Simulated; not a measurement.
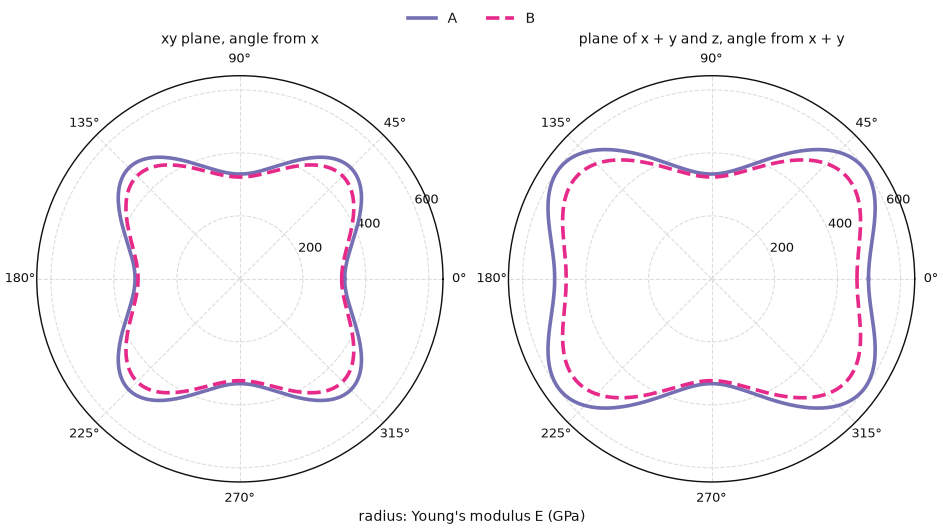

The figure compares two calculations of the directional Young's modulus. The first is for SiC, space group F-43m (No. 216).

Structure:
```xyz
2
Lattice="0.0000 2.1448 2.1448 2.1448 0.0000 2.1448 2.1448 2.1448 0.0000" Properties=species:S:1:pos:R:3 pbc="T T T"
Si    0.0000    0.0000    0.0000
C     3.2171    3.2171    3.2171
```

Computed with an electronic-structure code: elastic stress-strain coefficients at zero temperature from small strains of the given cell, Voigt order xx yy zz yz xz xy, Cartesian axes of the cell vectors; plane waves with PAW datasets, Γ-centred k mesh. Level: PBE, no spin polarisation.

- wave cutoff: 420 eV
- k mesh: 12×12×12
- occupations: fixed
- ions: relaxed
- strain amplitude: 0.002

In the second, the cell is expanded by 5.0 % in volume, to 10.36 Å³/atom.

> Which of A and B is the second calculation, and what did the change do?

B. The bulk modulus falls from 269.3 to 224.3 GPa (−17 %), the shear modulus falls from 197.9 to 188.9 GPa (−4.5 %), the least Young's modulus over all directions falls from 332.8 to 323.3 GPa (−2.9 %) and the largest falls from 597.3 to 538.7 GPa (−10 %). The shift of the bulk modulus amounts to a pressure derivative K′ = −d ln K/d ln V of 3.75.

Time and hardware: of two timed runs behind this (PBE elastic-constant; inputs of 2 atoms), the shorter took 38 s of wall time and the longer 39 s, on one thread of Intel Xeon Platinum 8488C (Sapphire Rapids). The hosts were shared, so the times are rough. The program was a development build.
